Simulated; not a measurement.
The cell of LiNbO$_{2}$ in space group P6_3/mmc. The cell is taken from the end point of a relaxation (final pressure about 5 GPa) with the program, DFT, PAW plane waves, pbesol.

```
Li Nb O
1.0
     2.87170    0.00000    0.00000
    -1.43585    2.48696    0.00000
     0.00000    0.00000   10.22841
Li Nb O
2 2 4
Direct
  0.00000 0.00000 0.00000
  0.00000 0.00000 0.50000
  0.33333 0.66667 0.75000
  0.66667 0.33333 0.25000
  0.33333 0.66667 0.12149
  0.66667 0.33333 0.62149
  0.33333 0.66667 0.37851
  0.66667 0.33333 0.87851
```

At each point the valence sum V of a Li+ ion is computed from the anions within 5 Å (s = exp((R0 − d)/b), R0 fitted to published crystal structures with b = 0.37 Å; R0: Li+–O 1.449 Å). Points too close to the other cations are excluded (2.1 Å from Nb). The other Li+ ions are ignored. This is an empirical screen for pathways, not an energy calculation.

Question: Along which directions could Li+ move by this screen (counting the regions that come within 0.6 Å of a Li site)?

Answer: From a mismatch of about 0.70 v.u. the regions form a two-dimensional network in layers parallel to (001). No third dimension opens below 0.7 v.u. These are grid estimates, good to about 0.1 v.u.

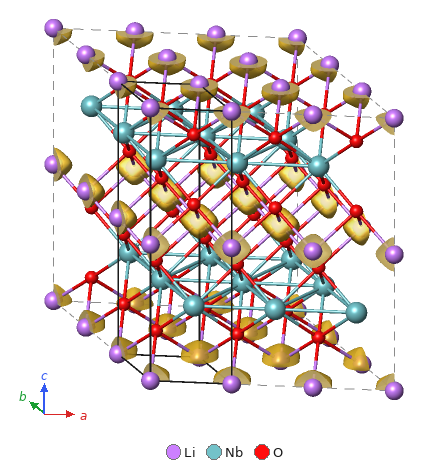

Bond-valence mismatch map for Li+ in LiNbO2 (P6_3/mmc, No. 194): the yellow surface encloses the points where |V − 1| < 0.5 v.u. (3×3×1 cells, view from a free direction). Pale faces close the region where the drawn box cuts it.

Question: What is the valence sum at the Li sites themselves?

Answer: 1.14 v.u., against the formal 1.

Run time: the run behind this (8 atoms in its input) took 45 s (wall time) on 2 threads of Arm Neoverse V1. Launch command: `dft run input.yaml --threads 2 --pin off --max-ram 3584MiB --backend cpu --events-out ev --progress --plain --runs-dir out`. The host was shared, and the program was a development build.
